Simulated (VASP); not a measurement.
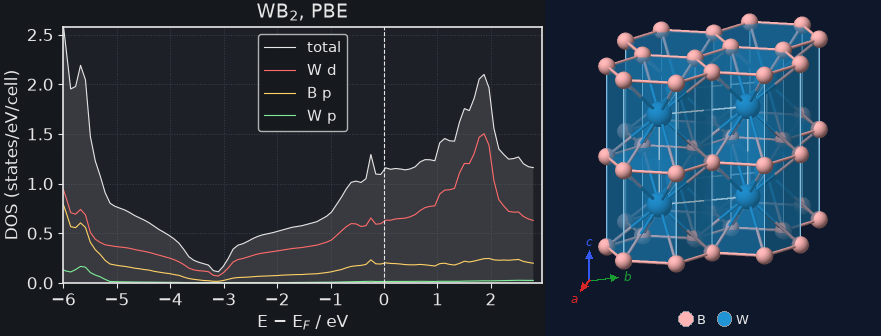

Density of states, beside the structure. Energies are counted from the Fermi level. The partial curves are projected inside the PAW spheres; the rest of the total lies in parts that aren't drawn and between the spheres.

The material is AlB2-type WB₂, space group P6/mmm, 3 atoms in the cell; a = 3.020 Å, c = 3.050 Å (hexagonal axes).

VASP 6.6.1; PBE, VASP PAW PBE potentials, release 64 (B, W_sv), no spin polarisation, no spin-orbit coupling, 14×14×12 k mesh in the self-consistent step, 520 eV cutoff, Fermi-Dirac smearing of 0.05 eV.

> Metal or insulator, and how many states lie at the Fermi level?

It is a metal. The density of states at the Fermi level is about 1.2 per eV and cell (mean within 0.25 eV), or 0.39 per atom.

> What carries the states at the Fermi level?

By projected weight, the states within 0.3 eV of the Fermi level are W d (70 %) and B p (23 %).

The density of states was taken on a 21×21×18 mesh with the tetrahedron method. Spin-orbit coupling is left out, which matters for W.

Timing: the VASP run behind this (3 atoms in its input) needed 78 s (wall time) on one MPI rank of AMD EPYC 9R45 (Zen 5). Launch command: `mpirun -np 1 vasp_std > vasp.out`. The host was shared with other jobs.
